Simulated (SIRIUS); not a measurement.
# HgTe (Fm-3m) in SIRIUS: convergence with smearing width

Aim: find how far smearing width must go before the results for HgTe settle, at PBE. This setting moves, with any that are tied to it; all else stays.

Program: SIRIUS 7.10.0. These are calculated values, not measurements. Logs are shortened: lines on timing, memory, paths and dates and some standing lists are left out, and cuts for length are marked. The log counts tension as positive stress, the text compression.

### 1 The crystal as given

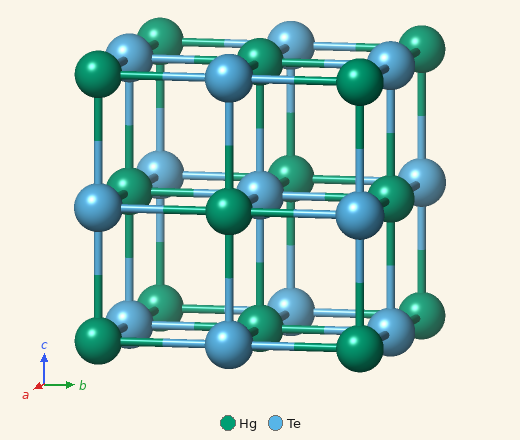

The structure, seen slightly off an axis (mercury teal, tellurium blue).

Measurements of this composition are mostly on another form, of space group No. 216.

### 2 With smearing width 0.4 eV

sirius.json

```json
{
  "control": {
    "processing_unit": "cpu",
    "verbosity": 2,
    "num_bands_to_print": 32,
    "print_forces": true,
    "print_stress": true
  },
  "parameters": {
    "electronic_structure_method": "pseudopotential",
    "xc_functionals": ["XC_GGA_X_PBE", "XC_GGA_C_PBE"],
    "gk_cutoff": 10.4,
    "pw_cutoff": 20.8,
    "ngridk": [5, 5, 5],
    "shiftk": [0, 0, 0],
    "smearing": "gaussian",
    "smearing_width": 0.0146997289,
    "num_bands": 32,
    "num_mag_dims": 0,
    "num_dft_iter": 100,
    "energy_tol": 1e-08,
    "density_tol": 1e-06
  },
  "iterative_solver": {
    "type": "davidson",
    "min_tolerance": 1e-10
  },
  "mixer": {
    "type": "anderson",
    "beta": 0.7,
    "max_history": 8
  },
  "settings": {
    "tol_ne": 1e-10
  },
  "unit_cell": {
    "lattice_vectors": [
      [0.0, 6.00932907631, 6.00932907631],
      [6.00932907631, 0.0, 6.00932907631],
      [6.00932907631, 6.00932907631, 0.0]
    ],
    "atom_coordinate_units": "lattice",
    "atom_types": ["Hg", "Te"],
    "atom_files": {
      "Te": "Te.json",
      "Hg": "Hg.json"
    },
    "atoms": {
      "Hg": [
        [0.0, 0.0, 0.0]
      ],
      "Te": [
        [0.5, 0.5, 0.5]
      ]
    }
  }
}
```

Potentials or basis: PseudoDojo 0.4 PBE stringent (scalar relativistic).

On the command line:

```console
$ upf_to_json Te.upf
$ upf_to_json Hg.upf
$ OMP_NUM_THREADS=1 sirius.scf --input=sirius.json --output=out.json --task=0
```

It took 1.8 min on 1 thread of Arm Neoverse V1, shared host; peak memory 0.48 GiB.

Results:

* Free energy: -12149.1605 eV
* Pressure: -3.4 GPa
* Band gap on the k mesh: none (metal or under the smearing width)

### 3 With smearing width 0.3 eV

sirius.json, as its differences from that of step 2:

```diff
@@ -16,3 +16,3 @@
     "smearing": "gaussian",
-    "smearing_width": 0.0146997289,
+    "smearing_width": 0.0110247967,
     "num_bands": 32,
@@ -37,6 +37,7 @@
     "lattice_vectors": [
-      [0.0, 6.00932907631, 6.00932907631],
-      [6.00932907631, 0.0, 6.00932907631],
-      [6.00932907631, 6.00932907631, 0.0]
+      [0.0, 0.707106781187, 0.707106781187],
+      [0.707106781187, 0.0, 0.707106781187],
+      [0.707106781187, 0.707106781187, 0.0]
     ],
+    "lattice_vectors_scale": 8.4984746805,
     "atom_coordinate_units": "lattice",
```

Potentials or basis: PseudoDojo 0.4 PBE stringent (scalar relativistic).

On the command line:

```console
$ upf_to_json Te.upf
$ upf_to_json Hg.upf
$ OMP_NUM_THREADS=1 sirius.scf --input=sirius.json --output=out.json --task=0
```

Run time: 1.7 min. Hardware: 1 thread of Arm Neoverse V1, shared host; peak memory 0.48 GiB.

The run converged. Its results:

```
Free energy            : -12149.1416 eV
Pressure               : -3.5 GPa
Band gap on the k mesh : none (metal or under the smearing width)
```

### 4 With smearing width 0.2 eV

sirius.json, as its differences from that of step 3:

```diff
@@ -16,3 +16,3 @@
     "smearing": "gaussian",
-    "smearing_width": 0.0110247967,
+    "smearing_width": 0.0073498644,
     "num_bands": 32,
@@ -37,7 +37,6 @@
     "lattice_vectors": [
-      [0.0, 0.707106781187, 0.707106781187],
-      [0.707106781187, 0.0, 0.707106781187],
-      [0.707106781187, 0.707106781187, 0.0]
+      [0.0, 6.00932907631, 6.00932907631],
+      [6.00932907631, 0.0, 6.00932907631],
+      [6.00932907631, 6.00932907631, 0.0]
     ],
-    "lattice_vectors_scale": 8.4984746805,
     "atom_coordinate_units": "lattice",
```

On the command line:

```console
$ upf_to_json Te.upf
$ upf_to_json Hg.upf
$ OMP_NUM_THREADS=1 sirius.scf --input=sirius.json --output=out.json --task=0
```

Run time: 1.7 min. Hardware: 1 thread of Arm Neoverse V1, shared host; peak memory 0.48 GiB.

The run converged. Its results:

```
Free energy            : -12149.1279 eV
Pressure               : -3.6 GPa
Band gap on the k mesh : none (metal or under the smearing width)
```

### 5 With smearing width 0.136 eV

sirius.json, as its differences from that of step 4:

```diff
@@ -16,3 +16,3 @@
     "smearing": "gaussian",
-    "smearing_width": 0.0073498644,
+    "smearing_width": 0.0049979078,
     "num_bands": 32,
```

On the command line:

```console
$ upf_to_json Te.upf
$ upf_to_json Hg.upf
$ OMP_NUM_THREADS=1 sirius.scf --input=sirius.json --output=out.json --task=0
```

It took 1.8 min on 1 thread of Arm Neoverse V1, shared host; peak memory 0.47 GiB.

The run converged. Its results:

* Free energy: -12149.1211 eV
* Pressure: -3.6 GPa
* Band gap on the k mesh: none (metal or under the smearing width)

### 6 With smearing width 0.1 eV

sirius.json, as its differences from that of step 5:

```diff
@@ -16,3 +16,3 @@
     "smearing": "gaussian",
-    "smearing_width": 0.0049979078,
+    "smearing_width": 0.0036749322,
     "num_bands": 32,
@@ -37,6 +37,7 @@
     "lattice_vectors": [
-      [0.0, 6.00932907631, 6.00932907631],
-      [6.00932907631, 0.0, 6.00932907631],
-      [6.00932907631, 6.00932907631, 0.0]
+      [0.0, 0.707106781187, 0.707106781187],
+      [0.707106781187, 0.0, 0.707106781187],
+      [0.707106781187, 0.707106781187, 0.0]
     ],
+    "lattice_vectors_scale": 8.4984746805,
     "atom_coordinate_units": "lattice",
```

Potentials or basis: PseudoDojo 0.4 PBE stringent (scalar relativistic).

On the command line:

```console
$ upf_to_json Te.upf
$ upf_to_json Hg.upf
$ OMP_NUM_THREADS=1 sirius.scf --input=sirius.json --output=out.json --task=0
```

Wall time 1.7 min (1 thread of Arm Neoverse V1, shared host); peak memory 0.48 GiB.

The run converged. Its results:

| Item | Value |
| --- | --- |
| Free energy | -12149.1176 eV |
| Pressure | -3.6 GPa |
| Band gap on the k mesh | none (metal or under the smearing width) |

### 7 With smearing width 0.05 eV

sirius.json, as its differences from that of step 6:

```diff
@@ -16,3 +16,3 @@
     "smearing": "gaussian",
-    "smearing_width": 0.0036749322,
+    "smearing_width": 0.0018374661,
     "num_bands": 32,
```

On the command line:

```console
$ upf_to_json Te.upf
$ upf_to_json Hg.upf
$ OMP_NUM_THREADS=1 sirius.scf --input=sirius.json --output=out.json --task=0
```

Wall time 1.7 min (1 thread of Arm Neoverse V1, shared host); peak memory 0.48 GiB.

It converged, with:

```
Free energy            : -12149.1134 eV
Pressure               : -3.6 GPa
Band gap on the k mesh : none (metal or under the smearing width)
```

### 8 With smearing width 0.025 eV

sirius.json, as its differences from that of step 7:

```diff
@@ -16,3 +16,3 @@
     "smearing": "gaussian",
-    "smearing_width": 0.0018374661,
+    "smearing_width": 0.0009187331,
     "num_bands": 32,
```

On the command line:

```console
$ upf_to_json Te.upf
$ upf_to_json Hg.upf
$ OMP_NUM_THREADS=1 sirius.scf --input=sirius.json --output=out.json --task=0
```

It took 1.7 min on 1 thread of Arm Neoverse V1, shared host; peak memory 0.48 GiB.

Results (log left out):

| Property | Result |
| --- | --- |
| Free energy | -12149.1117 eV |
| Pressure | -3.6 GPa |
| Band gap on the k mesh | none (metal or under the smearing width) |

### 9 With smearing width 0.01 eV

sirius.json, as its differences from that of step 8:

```diff
@@ -16,3 +16,3 @@
     "smearing": "gaussian",
-    "smearing_width": 0.0009187331,
+    "smearing_width": 0.0003674932,
     "num_bands": 32,
@@ -37,7 +37,6 @@
     "lattice_vectors": [
-      [0.0, 0.707106781187, 0.707106781187],
-      [0.707106781187, 0.0, 0.707106781187],
-      [0.707106781187, 0.707106781187, 0.0]
+      [0.0, 6.00932907631, 6.00932907631],
+      [6.00932907631, 0.0, 6.00932907631],
+      [6.00932907631, 6.00932907631, 0.0]
     ],
-    "lattice_vectors_scale": 8.4984746805,
     "atom_coordinate_units": "lattice",
```

Potentials or basis: PseudoDojo 0.4 PBE stringent (scalar relativistic).

On the command line:

```console
$ upf_to_json Te.upf
$ upf_to_json Hg.upf
$ OMP_NUM_THREADS=1 sirius.scf --input=sirius.json --output=out.json --task=0
```

Standard output:

```text
[info] SIRIUS version : 7.10.0
[info] number of MPI ranks           : 1
[info] MPI grid                      : 1 1
[info] maximum number of OMP threads : 1
[fft] FFT context for density and potential
[fft] =====================================
[fft]   comm size                             : 1
[fft]   plane wave cutoff                     : 20.8
[fft]   grid size                             : 60 60 60   total : 216000
[fft]   grid limits                           : -29 30   -29 30   -29 30
[fft]   number of G-vectors within the cutoff : 32978
[fft]   local number of G-vectors             : 32978
[fft]   number of G-shells                    : 1690
[fft] FFT context for coarse grid
[fft] =====================================
[fft]   comm size                             : 1
[fft]   plane wave cutoff                     : 20.8
[fft]   grid size                             : 60 60 60   total : 216000
[fft]   grid limits                           : -29 30   -29 30   -29 30
[fft]   number of G-vectors within the cutoff : 32978
[fft]   local number of G-vectors             : 32978
[fft]   number of G-shells                    : 1690
[unit cell] lattice vectors
[unit cell]   a1 :       0.0000000000      6.0093290763      6.0093290763
[unit cell]   a2 :       6.0093290763      0.0000000000      6.0093290763
[unit cell]   a3 :       6.0093290763      6.0093290763      0.0000000000
[unit cell] reciprocal lattice vectors
[unit cell]   b1 :      -0.5227859240      0.5227859240      0.5227859240
[unit cell]   b2 :       0.5227859240     -0.5227859240      0.5227859240
[unit cell]   b3 :       0.5227859240      0.5227859240     -0.5227859240
[unit cell] unit cell volume :       434.01821525 [a.u.^3]
[unit cell] 1/sqrt(omega)    :         0.04800053
[unit cell] MT volume        :         0.00000000 ( 0.00%)
[unit cell] IT volume        :       434.01821525 (100.00%)
[unit cell] number of atom types : 2
[unit cell] type id : 0 symbol : Hg mt_radius :  12.610000 num_atoms : 1
[unit cell] type id : 1 symbol : Te mt_radius :  12.930000 num_atoms : 1
[unit cell] total number of atoms : 2
[unit cell] number of symmetry classes : 2
[unit cell] number of PAW atoms : 0
[unit cell] atom id  type id  class id             position                      vector_field
[unit cell] ------------------------------------------------------------------------------------------
[unit cell]      0        0        0      0.00000   0.00000   0.00000      0.00000   0.00000   0.00000
[unit cell]      1        1        1      0.50000   0.50000   0.50000      0.00000   0.00000   0.00000
[unit cell] atom id         position (Cartesian, a.u.)
[unit cell] ---------------------------------------------
[unit cell]      0       0.000000    0.000000    0.000000
[unit cell]      1       6.009329    6.009329    6.009329
[unit cell] class id : 0 atom id : 0
[unit cell] class id : 1 atom id : 1
[unit cell] minimum bond length:     6.009329
[unit cell] total number of pseudo wave-functions: 23
[sym] space group number   : 225
[sym] international symbol : Fm-3m
[sym] Hall symbol          : -F 4 2 3
[sym] space group transformation matrix :
[sym]   0.0000  0.5000  0.5000
[sym]   0.5000  0.0000  0.5000
[sym]   0.5000  0.5000  0.0000
[sym] space group origin shift :
[... 341 lines left out ...]
[diagonalize] ik:    7   -5.487259   -3.847511   -3.650627   -3.650627   -3.650627   -1.948384   -1.948381   -1.948381   -0.977183   -0.977142   -0.977142   -0.977115   -0.977093   -0.024923    0.129884    0.133400    0.138237    0.138237    0.141571    0.233568    0.298372    0.299880    0.299880    0.551734    0.653733    0.659137    0.659137    0.796723    0.825257    0.827916    0.827916    0.873854
[diagonalize] ik:    8   -5.487259   -3.847511   -3.650627   -3.650627   -3.650627   -1.948384   -1.948382   -1.948381   -0.977176   -0.977144   -0.977142   -0.977113   -0.977093   -0.020769    0.129963    0.130151    0.136839    0.138554    0.148616    0.223133    0.245297    0.311094    0.349278    0.562556    0.624598    0.647141    0.654829    0.762188    0.816513    0.858738    0.870774    0.897053
[diagonalize] ik:    9   -5.487259   -3.847511   -3.650627   -3.650627   -3.650627   -1.948384   -1.948382   -1.948381   -0.977168   -0.977156   -0.977142   -0.977109   -0.977094   -0.020314    0.126271    0.131788    0.132899    0.138270    0.143133    0.210256    0.277778    0.291594    0.405996    0.534001    0.587545    0.621293    0.695609    0.730277    0.805408    0.818159    0.864937    0.896689
[find] Charges and magnetic moments
[find] --------------------------------------------------------------------------------
[find] total charge          : 44.000000
[find] Energy
[find] --------------------------------------------------------------------------------
[find] valence_eval_sum               :     -59.07526401
[find] <rho|V^{XC}>                   :     -49.28404103
[find] <rho|E^{XC}>                   :     -63.53694518
[find] <mag|B^{XC}>                   :       0.00000000
[find] <rho|V^{H}>                    :     286.92026804
[find] one-electron contribution      :    -296.71149102 (Ha),    -593.42298204 (Ry)
[find] hartree contribution           :     143.46013402
[find] xc contribution                :     -63.53694518
[find] ewald contribution             :    -229.68325098
[find] PAW contribution               :       0.00000000
[find] smearing (-TS)                 :      -0.00002621
[find] SCF correction                 :       0.00000026
[find] Total energy                   :    -446.47155290 (Ha),    -892.94310579 (Ry)
[find] Free energy (E-TS)             :    -446.47157911 (Ha),    -892.94315822 (Ry)
[find] band gap (eV)                  :       0.00000000
[find] Efermi                         :       0.36486671
[find] iteration : 16, RMS : 4.359818313940e-09, energy difference : 1.398348103976e-11
[find] Hartree energy of density residual : 3.843025008180e-15
[find] bands are converged : true
[find] iterative solver converged : true
[find] converged after 17 SCF iterations!
[find] Charges and magnetic moments
[find] --------------------------------------------------------------------------------
[find] total charge          : 44.000000
[find] Energy
[find] --------------------------------------------------------------------------------
[find] valence_eval_sum               :     -59.07526401
[find] <rho|V^{XC}>                   :     -49.28404103
[find] <rho|E^{XC}>                   :     -63.53694518
[find] <mag|B^{XC}>                   :       0.00000000
[find] <rho|V^{H}>                    :     286.92026804
[find] one-electron contribution      :    -296.71149102 (Ha),    -593.42298204 (Ry)
[find] hartree contribution           :     143.46013402
[find] xc contribution                :     -63.53694518
[find] ewald contribution             :    -229.68325098
[find] PAW contribution               :       0.00000000
[find] smearing (-TS)                 :      -0.00002621
[find] SCF correction                 :       0.00000026
[find] Total energy                   :    -446.47155290 (Ha),    -892.94310579 (Ry)
[find] Free energy (E-TS)             :    -446.47157911 (Ha),    -892.94315822 (Ry)
[find] band gap (eV)                  :       0.00000000
[find] Efermi                         :       0.36486671
[ground_state] === stress tensor components [kbar] ===
[ground_state] === stress_kin ===
[ground_state] -64330.101026   -0.000000    0.000000
[ground_state]    -0.000000-64330.101026    0.000000
[ground_state]     0.000000    0.000000-64330.101026
[ground_state] === stress_har ===
[ground_state] -32416.015134   -0.000000    0.000000
[ground_state]    -0.000000-32416.015134    0.000000
[ground_state]     0.000000    0.000000-32416.015134
[ground_state] === stress_ewald ===
[ground_state] 51898.848350    0.000000    0.000000
[ground_state]     0.00000051898.848350   -0.000000
[ground_state]     0.000000   -0.00000051898.848350
[ground_state] === stress_vloc ===
[ground_state] 37393.436599    0.000000   -0.000000
[ground_state]     0.00000037393.436599   -0.000000
[ground_state]    -0.000000   -0.00000037393.436599
[ground_state] === stress_xc ===
[ground_state] -9257.494556   -0.000000    0.000000
[ground_state]    -0.000000-9257.494556    0.000000
[ground_state]     0.000000    0.000000-9257.494556
[ground_state] === stress_core ===
[ground_state] 20094.719279    0.000000   -0.000000
[ground_state]     0.00000020094.719279   -0.000000
[ground_state]    -0.000000   -0.00000020094.719279
[ground_state] === stress_nonloc ===
[ground_state] -3347.418605   -0.000000   -0.000000
[ground_state]    -0.000000-3347.418605    0.000000
[ground_state]    -0.000000    0.000000-3347.418605
[ground_state] === stress_us_nl ===
[ground_state] -3347.418605   -0.000000   -0.000000
[ground_state]    -0.000000-3347.418605    0.000000
[ground_state]    -0.000000    0.000000-3347.418605
[ground_state] === stress_total ===
[ground_state]    35.974907    0.000000   -0.000000
[ground_state]     0.000000   35.974907   -0.000000
[ground_state]    -0.000000   -0.000000   35.974907
[ground_state] ==== total Forces in Ha/bohr =====
[ground_state] atom:    0, force:       0.0000000      0.0000000      0.0000000
[ground_state] atom:    1, force:       0.0000000      0.0000000      0.0000000
[ground_state] ==== ultrasoft contribution from Qij =====
[ground_state] atom:    0, force:       0.0000000      0.0000000      0.0000000
[ground_state] atom:    1, force:       0.0000000      0.0000000      0.0000000
[ground_state] ==== non-local contribution from Beta-projector =====
[ground_state] atom:    0, force:       0.0000000      0.0000000      0.0000000
[ground_state] atom:    1, force:       0.0000000      0.0000000      0.0000000
[ground_state] ==== contribution from local potential =====
[ground_state] atom:    0, force:       0.0000000      0.0000000      0.0000000
[ground_state] atom:    1, force:       0.0000000      0.0000000      0.0000000
[ground_state] ==== contribution from core density =====
[ground_state] atom:    0, force:       0.0000000      0.0000000      0.0000000
[ground_state] atom:    1, force:       0.0000000      0.0000000      0.0000000
[ground_state] ==== Ewald forces from ions =====
[ground_state] atom:    0, force:       0.0000000      0.0000000      0.0000000
[ground_state] atom:    1, force:       0.0000000      0.0000000      0.0000000
[~DFT_ground_state] local op. applied: 10980
[~DFT_ground_state] evp. work count: 1263.99
[~DFT_ground_state] number of iterative solver steps: 439
```

Run time: 1.7 min. Hardware: 1 thread of Arm Neoverse V1, shared host; peak memory 0.48 GiB.

What came out:

```yaml
Free_energy: -12149.1106 eV
Pressure: -3.6 GPa
Band_gap_on_the_k_mesh: none (metal or under the smearing width)
```

### 10 The series at a glance

| smearing width | energy less the tightest run, at zero smearing (meV/atom) | pressure (GPa) | SCF cycles | CPU time (s) | peak memory (GiB) |
| --- | --- | --- | --- | --- | --- |
| 0.4 eV | -3.80 | -3.42 | 18 | 110 | 0.48 |
| 0.3 eV | -3.46 | -3.50 | 17 | 100 | 0.48 |
| 0.2 eV | -3.14 | -3.58 | 17 | 100 | 0.48 |
| 0.136 eV | -2.00 | -3.59 | 17 | 110 | 0.47 |
| 0.1 eV | -1.37 | -3.59 | 17 | 100 | 0.48 |
| 0.05 eV | -0.70 | -3.60 | 17 | 100 | 0.48 |
| 0.025 eV | -0.27 | -3.60 | 17 | 100 | 0.48 |
| 0.01 eV | 0.00 | -3.60 | 17 | 100 | 0.48 |

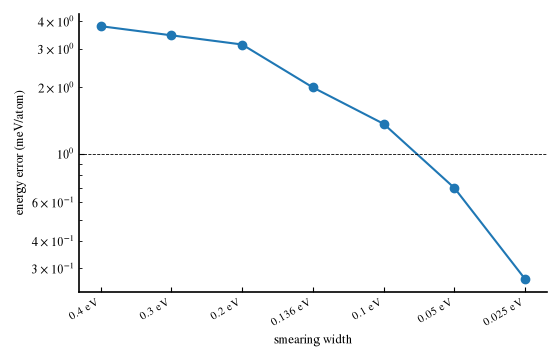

Size of the energy error against the tightest run, which is left out; errors under 0.01 meV/atom are drawn at 0.01, and the dashed line marks 1 meV/atom.

Against the tightest run, the energy stays within 1 meV/atom from 0.05 eV on; the pressure stays within 0.1 GPa from 0.3 eV on. Narrower smearing needs a denser k mesh, so at a fixed mesh the narrowest width isn't the most accurate. The tightest run that finished is the yardstick and may itself not be fully converged.
